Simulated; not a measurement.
CdSe

```yaml
crystal:
  lattice:
    - [6.22135, 0.00000, 0.00000]
    - [0.00000, 0.00000, -6.22135]
    - [0.00000, 6.22135, 0.00000]
  atoms:
    - { symbol: Cd, position: [0.50000, 0.50000, 0.00000] }
    - { symbol: Cd, position: [0.00000, 0.50000, 0.50000] }
    - { symbol: Cd, position: [0.00000, 0.00000, 0.00000] }
    - { symbol: Cd, position: [0.50000, 0.00000, 0.50000] }
    - { symbol: Se, position: [0.25000, 0.75000, 0.25000] }
    - { symbol: Se, position: [0.75000, 0.75000, 0.75000] }
    - { symbol: Se, position: [0.75000, 0.25000, 0.25000] }
    - { symbol: Se, position: [0.25000, 0.25000, 0.75000] }
```

Space group F-43m; a cell that goes back to a database of computed crystals (as listed there, or changed since), not necessarily the ambient phase.

Computed with Kohn-Sham DFT of a periodic cell, BHLYP, built-in PAW.

Question: What will maps of the valence pseudo-density and electron localisation function show?

Answer: Cd–Se (2.69 Å): the density is about 0.35 e/Å³ at the midpoint; the ELF is about 0.40 at the midpoint and 0.15 at its lowest between the atoms.

Question: Does the calculation give a band gap?

Answer: It is gapped, with a Kohn–Sham gap of 3.7 eV on the k-point mesh, an upper bound to the gap of this method.

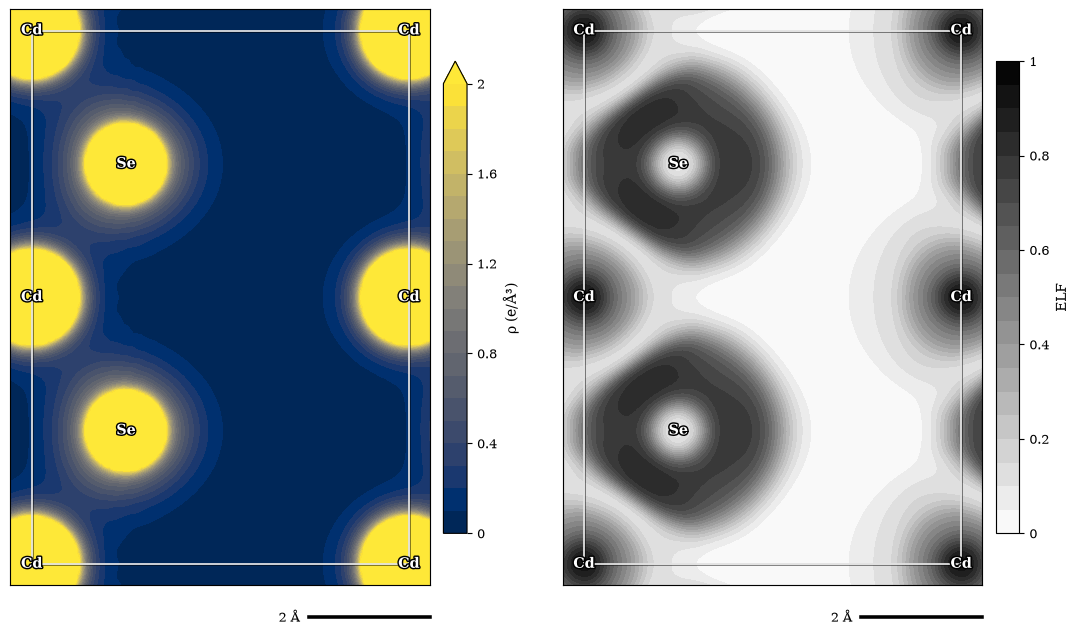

Computed valence pseudo-density and electron localisation function on the (110) plane of the conventional cell, in this order. 

In a PAW calculation such maps are meaningful between the atoms, not at the nuclei.

The BHLYP single point behind this (2 atoms in its input) took 13 s of wall time on 2 threads of Arm Neoverse V2, with a peak memory of 0.81 GiB. Launch command: `dft run input.yaml --threads 2 --pin off --max-ram 5632MiB --backend cpu --events-out ev --progress --plain --runs-dir out`. The host was shared, so the time is rough. The program was a development build.
